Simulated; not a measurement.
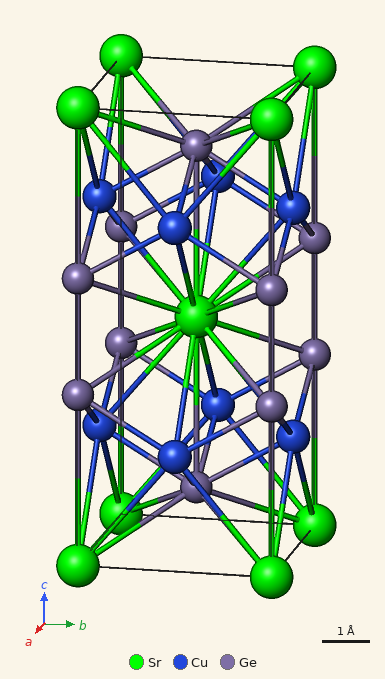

Drawn in the ball-and-stick manner and seen slightly off an axis. The lines enclose the conventional unit cell; boundary atoms appear with their images. Cell: a = 4.29 Å, b = 4.29 Å, c = 10.29 Å, α = 90.00°, β = 90.00°, γ = 90.00°.

Starting structure: a structure listed in the Materials Project. Earlier steps of the study may have refined or changed the cell and positions. It was run through an electronic-structure code as a DFT input.

### Give a description of the structure.

The material is SrCu2Ge2. Space group: I4/mmm (No. 139). Lattice: body-centred tetragonal. The structure type is ThCr₂Si₂ type. The cell has 10 atoms, namely 2 Sr, 4 Cu, 4 Ge. The Sr atoms are each bonded to ten Ge and eight Cu (about 3.3 to 3.8 Å to Ge, 3.3 Å to Cu). Around each Ge lie five Sr, four Cu and one Ge (about 3.3 to 3.8 Å to Sr, 2.5 Å to Cu, 2.6 Å to Ge). The bonds build a three-dimensional framework.

Theory: DFT r2SCAN, scalar-relativistic, plane waves, PAW. Numerical settings: a basis cut at 500 eV, k-points about 0.17 Å⁻¹ apart, Gaussian smearing of 0.1 eV, no spin polarisation.

### What is the band gap, if any?

No gap: in this calculation bands cross the Fermi level.

### What charge does Bader's analysis assign to each element?

Sr +1.38 e; Cu -0.13 e; Ge -0.56 e.

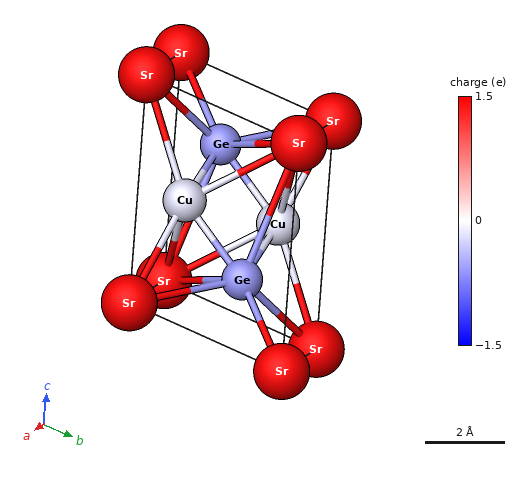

The atoms coloured by those charges. The run's cell of 5 atoms is drawn in a reduced setting, so axes and origin can differ from the first picture.

### Can this geometry be taken as optimised?

No. The largest force is 0.06 eV/Å, on Ge. The pressure is -2.2 GPa, so the cell would contract.

Time and hardware: the r2SCAN single point behind this (5 atoms in its input) took 6.5 min (wall time) on one thread of AMD EPYC 7R43 (Zen 3). The command was `dft run input.yaml --threads 1 --pin off --max-ram 2560MiB --backend cpu --events-out ev --progress --plain --runs-dir out`. The host was shared, so the time is rough. The program was a development build.
